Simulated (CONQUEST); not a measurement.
## A series of single points on GaSb

System: GaSb (F-43m, 4 atoms in the cell).
Method: Kohn-Sham DFT of a periodic cell, PBE, PseudoDojo NC PBE, no spin polarisation (CONQUEST 1.3).

The 7 runs differ only in the geometry, by an even scaling of the cell at fixed fractional positions. The structure derives from an entry of the Crystallography Open Database.

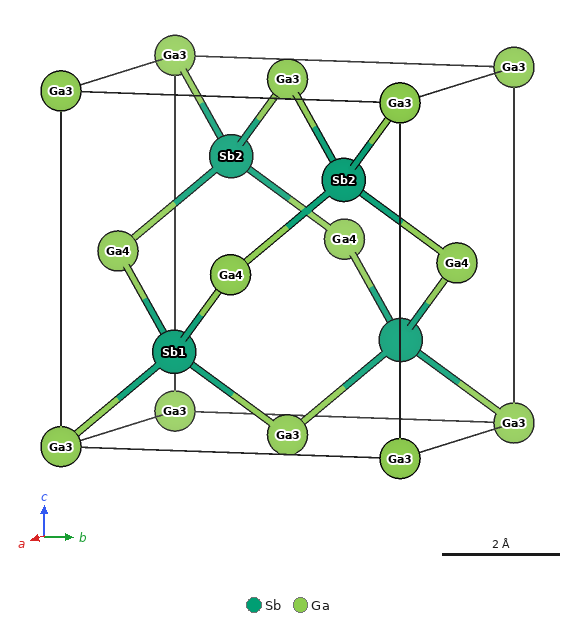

Figure 1. The structure of run 4 (ball-and-stick view of the cell 2 times as large as that of the calculation, set on its symmetry axes, seen slightly off an axis; atoms are numbered from 1 in the order of the input).

### Input of run 4
```
IO.Title GaSb
IO.Coordinates coords.dat
IO.FractionalAtomicCoords T
IO.Iprint 2
IO.Iprint_init 1
General.NumberOfSpecies 2
General.PseudopotentialType hamann
AtomMove.TypeOfRun static
AtomMove.FullStress T
Grid.PointsAlongX 48
Grid.PointsAlongY 48
Grid.PointsAlongZ 60
DM.SolutionMethod diagon
Diag.MPMesh T
Diag.GammaCentred T
Diag.MPMeshX 6
Diag.MPMeshY 6
Diag.MPMeshZ 5
Diag.kT 0.00183747
minE.SCTolerance 1e-6
SC.MaxIters 100
IO.AtomChargeOutput T
%block ChemicalSpeciesLabel
1 121.750 Sb
2 69.720 Ga
%endblock
```

Command:
```bash
Conquest
```

Lattice vectors (Å) and fractional positions of run 4:
```
   4.326079    0.000000    0.000000
   0.000000    4.326079    0.000000
   0.000000    0.000000    6.118000
Sb  0.000000  0.500000  0.250000
Sb  0.500000  0.000000  0.750000
Ga  0.000000  0.000000  0.000000
Ga  0.500000  0.500000  0.500000
```

Run 2 has the same physical settings and fractional positions; its lattice vectors (Å) are:
```
   4.267612    0.000000    0.000000
   0.000000    4.267612    0.000000
   0.000000    0.000000    6.035314
```

### Results, with one run withheld

```tsv
run	volume per atom (Å³)	free energy per atom, from the lowest run given (meV)	pressure (GPa)	gap on the mesh (eV)
1	26.907	59.27	6.67	0.53
2	27.480	?	?	?
3	28.052	21.72	3.62	0.21
4	28.625	11.02	2.50	0.00
5	29.197	3.70	1.57	0.00
6	29.770	0.00	0.43	0.00
7	30.342	0.29	−0.57	0.00
```

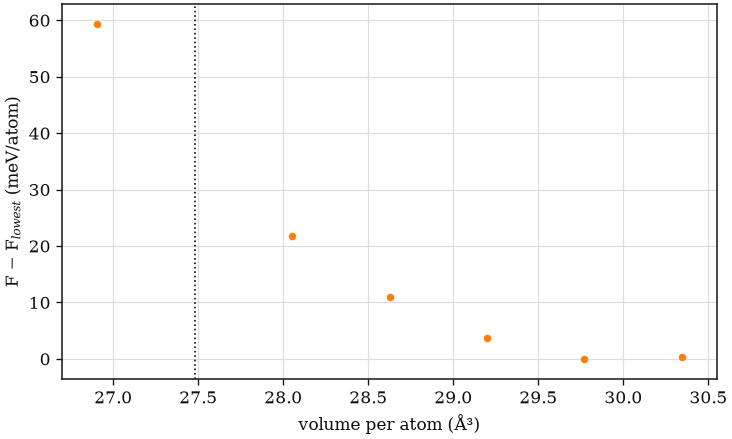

Figure 2. Free energy per atom of the runs given; the dotted line marks run 2.

Estimate the energy of run 2 from the others.

A cubic polynomial in V^(−2/3) (the Birch–Murnaghan form), fitted to the 6 runs given, misses them by at most 0.31 meV per atom. With x = V^(−2/3) − 0.10649 Å⁻², it reads F = 8.4504 + 5653 x + 9.465e+05 x² + 6.1002e+06 x³ (meV per atom). At run 2 it gives 37.92 meV per atom, and the run itself gives 37.68. The slope of the fit gives a pressure −dF/dV of 5.18 GPa there, and the run prints 5.36 GPa. The two needn't agree exactly: the fit is approximate, and the printed stress is taken on a finite basis. The fit has its minimum at 30.071 Å³ per atom, where V d²F/dV² gives 45.1 GPa: the bulk modulus at this level, since symmetry fixes the shape and the positions. The gap on the mesh lies between 0.00 eV (run 4) and 0.53 eV (run 1); run 2 has 0.37 eV. These are gaps of this functional on this mesh, which can miss the band edges; they aren't the measured gap.

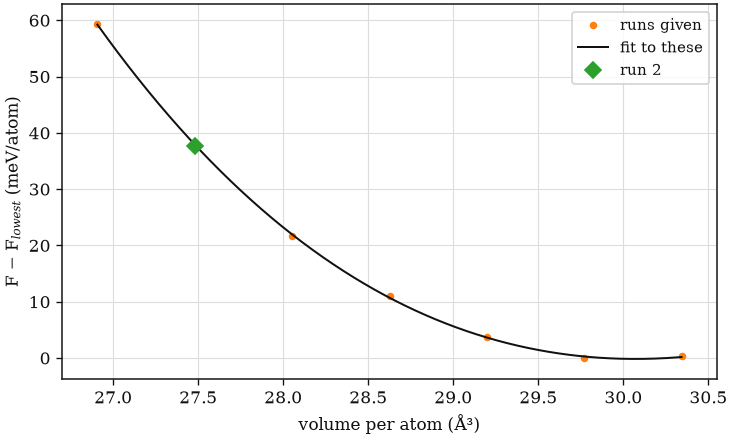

Figure 3. The fit and the withheld run.

### Some lines of the output (run 2)
```
[...]
          DFT Total Energy                 :      -334.826796699845090 Ha
          Free Energy (E-TS)               :      -334.833352832149842 Ha
          DFT Total Energy                 :      -334.832218790066236 Ha
          Free Energy (E-TS)               :      -334.832514630685182 Ha
          DFT Total Energy                 :      -334.832490012536709 Ha
          Free Energy (E-TS)               :      -334.832505775909851 Ha
          DFT Total Energy                 :      -334.832496361331323 Ha
          Free Energy (E-TS)               :      -334.832506235891572 Ha
          DFT Total Energy                 :      -334.832497510815870 Ha
          Free Energy (E-TS)               :      -334.832506230690910 Ha
          DFT Total Energy                 :      -334.832497591445417 Ha
      | Free Energy as E-TS      =      -334.832506230690910 Ha
      |* DFT total energy        =      -334.832497591445417 Ha
    force: Average pressure:      5.35955584 GPa
```

Notes: With a small basis of atomic orbitals these values can differ much from converged plane-wave results.

Time and hardware: 7 timed runs behind this (PBE equation of state) needed 99 s to 2 min of wall time each (median 1.7 min), on one thread of Intel Xeon Platinum 8259CL (Skylake/Cascade Lake). The hosts were shared with other jobs, which can slow a run.
